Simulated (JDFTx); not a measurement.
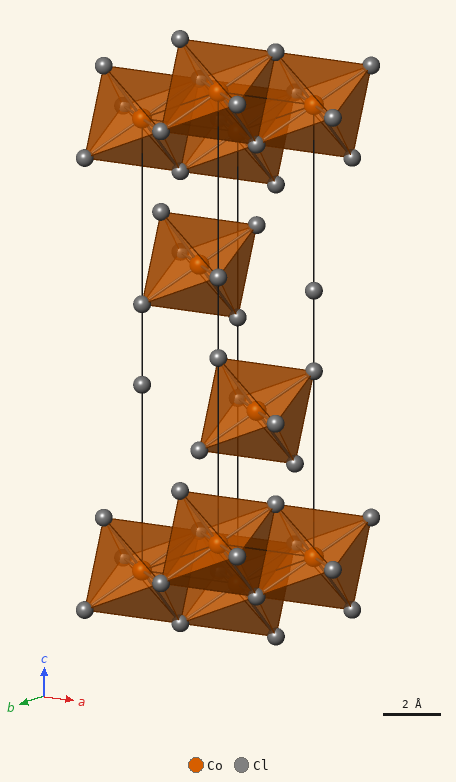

Figure 1. The input geometry (polyhedral view of the cell 3 times as large as that of the calculation, set on its symmetry axes, seen at an oblique angle; polyhedra are completed across the faces of the cell). An atom can appear more than once, as a periodic image.

## Geometry relaxation of CoCl₂ (part 1 of 4)

System: CoCl₂ (R-3m, 3 atoms in the cell).
Method: Kohn-Sham DFT of a periodic cell, LDA, PseudoDojo-SR-LDA-0.4.1-standard, spin-polarised (JDFTx 1.7.0 (patched build)).

The structure derives from an entry of the Crystallography Open Database.

### Input
```
lattice \
    3.3570984604    -3.3570984604     0.0000000000 \
    1.9382216998     1.9382216998    -3.8764433996 \
   10.9345852657    10.9345852657    10.9345852657
coords-type Lattice
ion Co     0.0000000000     0.0000000000     0.0000000000 1
ion Cl     0.4108666667     0.4108666667     0.4108666667 1
ion Cl     0.5891333333     0.5891333333     0.5891333333 1

ion-species pseudo/Co.upf
ion-species pseudo/Cl.upf
elec-cutoff 48 384
elec-ex-corr lda-PW
kpoint-folding 4 4 4
elec-smearing Fermi 0.0018374661
elec-n-bands 23
spintype z-spin
initial-magnetic-moments Co 2
elec-initial-magnetization 2 no
electronic-SCF nIterations 100 energyDiffThreshold 1e-09
electronic-minimize nIterations 30 energyDiffThreshold 1e-7
forces-output-coords Cartesian
lattice-minimize nIterations 40 energyDiffThreshold 1e-6

dump-name run.$VAR
dump End Ecomponents EigStats BandEigs Kpoints Forces Stress
```

Run on 2 threads of Arm Neoverse V2, 24 GiB of memory available, shared host.

Command:
```bash
jdftx -c 2 -i CoCl2.in -o CoCl2.out
```

### What the program printed
```
*************** JDFTx 1.7.0 (patched build) ***************

Input parsed successfully to the following command list (including defaults):
[... the input with its defaults ...]

---------- Setting up symmetries ----------

Non-trivial transmission matrix:
[   1   0   0  ]
[  -1   1   0  ]
[   0  -1   1  ]
with reduced lattice vectors:
[      6.714197     -3.357098      0.000000  ]
[      0.000000      5.814665     -3.876443  ]
[      0.000000      0.000000     10.934585  ]

Found 12 point-group symmetries of the bravais lattice
Found 12 space-group symmetries with basis
Applied RMS atom displacement 0 bohrs to make symmetries exact.

---------- Initializing the Grid ----------
R =
[       3.3571      -3.3571            0  ]
[      1.93822      1.93822     -3.87644  ]
[      10.9346      10.9346      10.9346  ]
unit cell volume = 426.895
G =
[   0.935806   0.540288   0.191539  ]
[  -0.935806   0.540288   0.191539  ]
[ -1.70912e-17   -1.08058   0.191539  ]
Minimum fftbox size, Smin = [  104  104  104  ]
Chosen fftbox size, S = [  108  108  108  ]

---------- Initializing tighter grid for wavefunction operations ----------
R =
[       3.3571      -3.3571            0  ]
[      1.93822      1.93822     -3.87644  ]
[      10.9346      10.9346      10.9346  ]
unit cell volume = 426.895
G =
[   0.935806   0.540288   0.191539  ]
[  -0.935806   0.540288   0.191539  ]
[ -1.70912e-17   -1.08058   0.191539  ]
Minimum fftbox size, Smin = [  76  76  76  ]
Chosen fftbox size, S = [  80  80  80  ]

---------- Exchange Correlation functional ----------
Initalized Slater LDA exchange.
Initalized Perdew-Wang LDA correlation.

---------- Setting up pseudopotentials ----------
Width of ionic core gaussian charges (only for fluid interactions / plotting) set to 0

Reading pseudopotential file 'pseudo/Co.upf':
  'Co' pseudopotential, 'SLA  PW   NOGX NOGC' functional
  Generated using ONCVPSP code by D. R. Hamann
  17 valence electrons, 4 orbitals, 6 projectors, 1001 radial grid points, with lMax = 2
    3S    l: 0   occupation:  2.0   eigenvalue: -3.743756
    3P    l: 1   occupation:  6.0   eigenvalue: -2.407651
    3D    l: 2   occupation:  7.0   eigenvalue: -0.310943
    4S    l: 0   occupation:  2.0   eigenvalue: -0.208504
  Core radius for overlap checks: 1.60 bohrs.

Reading pseudopotential file 'pseudo/Cl.upf':
  'Cl' pseudopotential, 'SLA  PW   NOGX NOGC' functional
  Generated using ONCVPSP code by D. R. Hamann
  7 valence electrons, 2 orbitals, 6 projectors, 1001 radial grid points, with lMax = 2
    3S    l: 0   occupation:  2.0   eigenvalue: -0.760433
    3P    l: 1   occupation:  5.0   eigenvalue: -0.319777
  Core radius for overlap checks: 1.71 bohrs.

Initialized 2 species with 3 total atoms.

Folded 1 k-points by 4x4x4 to 64 k-points.

---------- Setting up k-points, bands, fillings ----------
Reduced to 13 k-points under symmetry.
Computing the number of bands and number of electrons
Calculating initial fillings.
nElectrons:  31.000000   nBands: 23   nStates: 26

----- Setting up reduced wavefunction bases (one per k-point) -----
average nbasis = 6782.234 , ideal nbasis = 6780.738

---------- Setting up ewald sum ----------
Optimum gaussian width for ewald sums = 2.707373 bohr.
Real space sum over 2197 unit cells with max indices [  6  6  6  ]
Reciprocal space sum over 4913 terms with max indices [  8  8  8  ]

---------- Allocating electronic variables ----------
Initializing wave functions:  linear combination of atomic orbitals
Note: number of bands (23) exceeds available atomic orbitals (18)
Co (M=2) pseudo-atom majority spin occupations:   s ( 1 0.5 )  p ( 3 )  d ( 5 )
Co (M=2) pseudo-atom minority spin occupations:   s ( 1 0 )  p ( 3 )  d ( 3.5 )
Cl pseudo-atom occupations:   s ( 2 )  p ( 5 )
	FillingsUpdate:  mu: +0.850767343  nElectrons: 31.000000  magneticMoment: [ Abs: 0.16499  Tot: -0.04450 ]
LCAOMinimize: Iter:   0  F: -166.3916394841301098  |grad|_K:  2.404e-02  alpha:  1.000e+00
	FillingsUpdate:  mu: +0.836009975  nElectrons: 31.000000  magneticMoment: [ Abs: 0.21025  Tot: +0.14307 ]
LCAOMinimize: Iter:   1  F: -167.7958102509265075  |grad|_K:  2.415e-02  alpha:  1.552e-01  linmin: -3.634e-02  cgtest:  7.499e-01
LCAOMinimize: 	Predicted alpha/alphaT>3.000000, increasing alphaT to 4.656401e-01.
[... 42 lines of inner loops ...]
LCAOMinimize: Iter:  17  F: -172.6734825737175925  |grad|_K:  9.948e-07  alpha:  3.833e-01  linmin: -5.367e-05  cgtest: -9.531e-02
	FillingsUpdate:  mu: +0.216433786  nElectrons: 31.000000  magneticMoment: [ Abs: 3.00686  Tot: +2.99945 ]
LCAOMinimize: Iter:  18  F: -172.6734825798154134  |grad|_K:  5.083e-07  alpha:  8.966e-01  linmin:  8.412e-05  cgtest:  8.157e-06
LCAOMinimize: Converged (|Delta F|<1.000000e-06 for 2 iters).

--------- Lattice Minimization ---------

-------- Electronic minimization -----------
Will mix electronic density at each iteration.
	FillingsUpdate:  mu: +0.216433786  nElectrons: 31.000000  magneticMoment: [ Abs: 3.00686  Tot: +2.99945 ]
	FillingsUpdate:  mu: +0.210359236  nElectrons: 31.000000  magneticMoment: [ Abs: 3.00686  Tot: +2.99945 ]
SCF: Cycle:  0   F: -172.717086702381437   dF: -4.360e-02   |Residual|: 2.195e-01   |deigs|: 1.268e-01
	FillingsUpdate:  mu: +0.176904813  nElectrons: 31.000000  magneticMoment: [ Abs: 3.00953  Tot: +2.99720 ]
SCF: Cycle:  1   F: -172.757127083356494   dF: -4.004e-02   |Residual|: 7.378e-02   |deigs|: 3.196e-02
	FillingsUpdate:  mu: +0.198374637  nElectrons: 31.000000  magneticMoment: [ Abs: 2.96462  Tot: +2.96287 ]
SCF: Cycle:  2   F: -172.776565973828326   dF: -1.944e-02   |Residual|: 8.177e-02   |deigs|: 1.535e-02
	FillingsUpdate:  mu: +0.191870857  nElectrons: 31.000000  magneticMoment: [ Abs: 2.97520  Tot: +2.96946 ]
SCF: Cycle:  3   F: -172.779844827716062   dF: -3.279e-03   |Residual|: 2.891e-02   |deigs|: 5.934e-03
	FillingsUpdate:  mu: +0.190511236  nElectrons: 31.000000  magneticMoment: [ Abs: 3.00593  Tot: +2.98482 ]
SCF: Cycle:  4   F: -172.780210625123516   dF: -3.658e-04   |Residual|: 1.792e-02   |deigs|: 1.754e-03
	FillingsUpdate:  mu: +0.191348781  nElectrons: 31.000000  magneticMoment: [ Abs: 3.00511  Tot: +2.98869 ]
SCF: Cycle:  5   F: -172.780287756942698   dF: -7.713e-05   |Residual|: 1.186e-02   |deigs|: 6.714e-04
	FillingsUpdate:  mu: +0.191921196  nElectrons: 31.000000  magneticMoment: [ Abs: 3.01109  Tot: +2.99518 ]
SCF: Cycle:  6   F: -172.780337134391914   dF: -4.938e-05   |Residual|: 7.818e-03   |deigs|: 5.596e-04
	FillingsUpdate:  mu: +0.192088015  nElectrons: 31.000000  magneticMoment: [ Abs: 3.01547  Tot: +2.99984 ]
SCF: Cycle:  7   F: -172.780355486294809   dF: -1.835e-05   |Residual|: 3.306e-03   |deigs|: 3.586e-04
	FillingsUpdate:  mu: +0.192633803  nElectrons: 31.000000  magneticMoment: [ Abs: 3.01323  Tot: +3.00090 ]
SCF: Cycle:  8   F: -172.780368263656754   dF: -1.278e-05   |Residual|: 1.497e-03   |deigs|: 4.040e-04
	FillingsUpdate:  mu: +0.192907963  nElectrons: 31.000000  magneticMoment: [ Abs: 3.01238  Tot: +3.00032 ]
SCF: Cycle:  9   F: -172.780369699168233   dF: -1.436e-06   |Residual|: 6.627e-04   |deigs|: 2.007e-04
	FillingsUpdate:  mu: +0.192970245  nElectrons: 31.000000  magneticMoment: [ Abs: 3.01207  Tot: +2.99993 ]
SCF: Cycle: 10   F: -172.780370014282880   dF: -3.151e-07   |Residual|: 4.185e-04   |deigs|: 7.141e-05
	FillingsUpdate:  mu: +0.192974858  nElectrons: 31.000000  magneticMoment: [ Abs: 3.01201  Tot: +2.99985 ]
SCF: Cycle: 11   F: -172.780370103539383   dF: -8.926e-08   |Residual|: 2.934e-04   |deigs|: 1.174e-05
	FillingsUpdate:  mu: +0.192990539  nElectrons: 31.000000  magneticMoment: [ Abs: 3.01205  Tot: +2.99982 ]
SCF: Cycle: 12   F: -172.780370141390364   dF: -3.785e-08   |Residual|: 5.615e-05   |deigs|: 2.567e-05
	FillingsUpdate:  mu: +0.192990238  nElectrons: 31.000000  magneticMoment: [ Abs: 3.01206  Tot: +2.99980 ]
SCF: Cycle: 13   F: -172.780370153272969   dF: -1.188e-08   |Residual|: 3.187e-05   |deigs|: 9.524e-06
	FillingsUpdate:  mu: +0.192992282  nElectrons: 31.000000  magneticMoment: [ Abs: 3.01208  Tot: +2.99981 ]
SCF: Cycle: 14   F: -172.780370158449500   dF: -5.177e-09   |Residual|: 2.326e-05   |deigs|: 1.743e-05
	FillingsUpdate:  mu: +0.192992807  nElectrons: 31.000000  magneticMoment: [ Abs: 3.01209  Tot: +2.99981 ]
SCF: Cycle: 15   F: -172.780370160462638   dF: -2.013e-09   |Residual|: 1.236e-05   |deigs|: 6.818e-06
	FillingsUpdate:  mu: +0.192992366  nElectrons: 31.000000  magneticMoment: [ Abs: 3.01209  Tot: +2.99981 ]
SCF: Cycle: 16   F: -172.780370161253188   dF: -7.905e-10   |Residual|: 5.675e-06   |deigs|: 3.026e-06
	FillingsUpdate:  mu: +0.192992888  nElectrons: 31.000000  magneticMoment: [ Abs: 3.01209  Tot: +2.99982 ]
SCF: Cycle: 17   F: -172.780370161590241   dF: -3.371e-10   |Residual|: 2.250e-06   |deigs|: 4.742e-06
SCF: Converged (|Delta E|<1.000000e-09 for 2 iters).

Setting wave functions to eigenvectors of Hamiltonian
# Lattice vectors:
R =
[       3.3571      -3.3571            0  ]
[      1.93822      1.93822     -3.87644  ]
[      10.9346      10.9346      10.9346  ]
unit cell volume = 426.895

# Strain tensor in Cartesian coordinates:
[            0            0            0  ]
[            0            0            0  ]
[            0            0            0  ]

# Stress tensor in Cartesian coordinates [Eh/a0^3]:
[  0.000279459            0            0  ]
[            0  0.000279459            0  ]
[            0            0  0.000121384  ]

# Ionic positions in lattice coordinates:
ion Co   0.000000000000000   0.000000000000000   0.000000000000000 1
ion Cl   0.410866666700000   0.410866666700000   0.410866666700000 1
ion Cl   0.589133333300000   0.589133333300000   0.589133333300000 1

# Forces in Cartesian coordinates:
force Co  -0.000000000000000  -0.000000000000000   0.000000000000000 1
force Cl   0.000000000000000  -0.000000000000000  -0.019914813931759 1
force Cl  -0.000000000000000   0.000000000000000   0.019914813931759 1

# Energy components:
   Eewald =      -82.7461511380374191
       EH =       77.1245145519349080
     Eloc =     -207.5542350188679848
      Enl =      -14.9554775654469658
      Exc =      -36.6505966681020681
 Exc_core =       12.8939709578667774
       KE =       79.1096106961433065
-------------------------------------
     Etot =     -172.7783641845094280
       TS =        0.0020059770808122
-------------------------------------
        F =     -172.7803701615902412

LatticeMinimize: Iter:   0  F: -172.780370161590241  |grad|_K:  3.664e-02

#--- Lowdin population analysis ---
# oxidation-state Co +0.915
# magnetic-moments Co +2.446
# oxidation-state Cl -0.369 -0.369
# magnetic-moments Cl +0.282 +0.282

-------- Electronic minimization -----------
Will mix electronic density at each iteration.
	FillingsUpdate:  mu: +0.192992888  nElectrons: 31.000000  magneticMoment: [ Abs: 2.99669  Tot: +2.98447 ]
	FillingsUpdate:  mu: +0.196466970  nElectrons: 31.000000  magneticMoment: [ Abs: 3.01181  Tot: +2.99982 ]
SCF: Cycle:  0   F: -172.781622706761340   dF: -4.281e-05   |Residual|: 3.766e-03   |deigs|: 6.612e-05
	FillingsUpdate:  mu: +0.194899186  nElectrons: 31.000000  magneticMoment: [ Abs: 3.01191  Tot: +2.99981 ]
SCF: Cycle:  1   F: -172.781641117692629   dF: -1.841e-05   |Residual|: 3.745e-03   |deigs|: 1.139e-03
	FillingsUpdate:  mu: +0.195354221  nElectrons: 31.000000  magneticMoment: [ Abs: 3.01125  Tot: +2.99978 ]
SCF: Cycle:  2   F: -172.781650851460086   dF: -9.734e-06   |Residual|: 1.103e-03   |deigs|: 3.645e-04
	FillingsUpdate:  mu: +0.195489857  nElectrons: 31.000000  magneticMoment: [ Abs: 3.01110  Tot: +2.99976 ]
SCF: Cycle:  3   F: -172.781651715243498   dF: -8.638e-07   |Residual|: 3.777e-04   |deigs|: 1.195e-04
	FillingsUpdate:  mu: +0.195444344  nElectrons: 31.000000  magneticMoment: [ Abs: 3.01133  Tot: +2.99974 ]
SCF: Cycle:  4   F: -172.781651880740128   dF: -1.655e-07   |Residual|: 1.374e-04   |deigs|: 3.087e-05
	FillingsUpdate:  mu: +0.195421968  nElectrons: 31.000000  magneticMoment: [ Abs: 3.01143  Tot: +2.99974 ]
SCF: Cycle:  5   F: -172.781651913816660   dF: -3.308e-08   |Residual|: 8.926e-05   |deigs|: 1.597e-05
	FillingsUpdate:  mu: +0.195417636  nElectrons: 31.000000  magneticMoment: [ Abs: 3.01144  Tot: +2.99973 ]
SCF: Cycle:  6   F: -172.781651923709632   dF: -9.893e-09   |Residual|: 6.489e-05   |deigs|: 3.473e-06
	FillingsUpdate:  mu: +0.195410461  nElectrons: 31.000000  magneticMoment: [ Abs: 3.01146  Tot: +2.99973 ]
SCF: Cycle:  7   F: -172.781651928389095   dF: -4.679e-09   |Residual|: 5.211e-05   |deigs|: 5.803e-06
	FillingsUpdate:  mu: +0.195407010  nElectrons: 31.000000  magneticMoment: [ Abs: 3.01147  Tot: +2.99973 ]
SCF: Cycle:  8   F: -172.781651929924777   dF: -1.536e-09   |Residual|: 2.306e-05   |deigs|: 2.563e-06
	FillingsUpdate:  mu: +0.195406879  nElectrons: 31.000000  magneticMoment: [ Abs: 3.01148  Tot: +2.99973 ]
SCF: Cycle:  9   F: -172.781651930599963   dF: -6.752e-10   |Residual|: 7.141e-06   |deigs|: 4.076e-07
	FillingsUpdate:  mu: +0.195406504  nElectrons: 31.000000  magneticMoment: [ Abs: 3.01148  Tot: +2.99973 ]
SCF: Cycle: 10   F: -172.781651930891229   dF: -2.913e-10   |Residual|: 3.483e-06   |deigs|: 2.923e-07
SCF: Converged (|Delta E|<1.000000e-09 for 2 iters).

Setting wave functions to eigenvectors of Hamiltonian
LatticeMinimize: 	Wolfe criterion not satisfied: alpha: 1  (E-E0)/|gdotd0|: -0.954672  gdotd/gdotd0: 0.90841 (taking cubic step)
```
